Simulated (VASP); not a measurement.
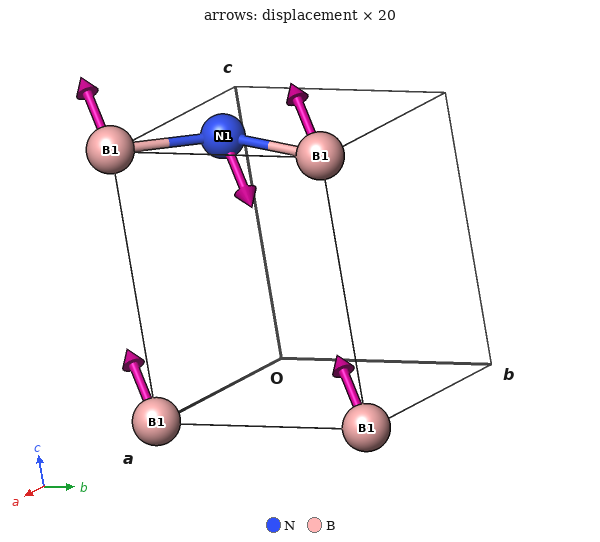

Crystal: BN, a cell listed in the Materials Project, as set up for an electronic-structure calculation. The structure has space group P1 (No. 1), but lies close to a more symmetric one; the arrows, set on the atoms' surfaces, show each atom's displacement from its place in that idealised structure, magnified. All values are computed from the atomic coordinates in the standard setting (tolerance 0.002 Å).

```
CELL_PARAMETERS angstrom
2.50804 0.00000 0.00000
-1.24671 2.17623 0.00000
-0.63067 -1.08812 3.02254
ATOMIC_POSITIONS crystal
N 0.66851 0.33238 0.98500
B 0.97964 0.98350 0.00181
```

Which is the most symmetric group that a search with looser tolerances finds (in steps up to 1 Å, at an angle tolerance of 8°, moving no atom by more than 0.6 Å)?

Fmm2 (No. 42), orthorhombic, found at a tolerance of 0.25 Å. The actual group is a subgroup of index 4: the point group loses a factor 4 (mm2 to 1), and all translations are kept.

How large is the distortion?

Largest displacements (atoms of each element counted in list order): N1 0.04 Å, B1 0.04 Å; root mean square 0.04 Å; the largest principal strain of the cell against the idealised metric is under 0.05 %.

Timing: the PBE single point behind this (2 atoms in its input) took 70 s on one MPI rank of Intel Xeon Platinum 8488C (Sapphire Rapids). The command was `mpirun -np 1 vasp_std > vasp.out`. The host was shared with other jobs.
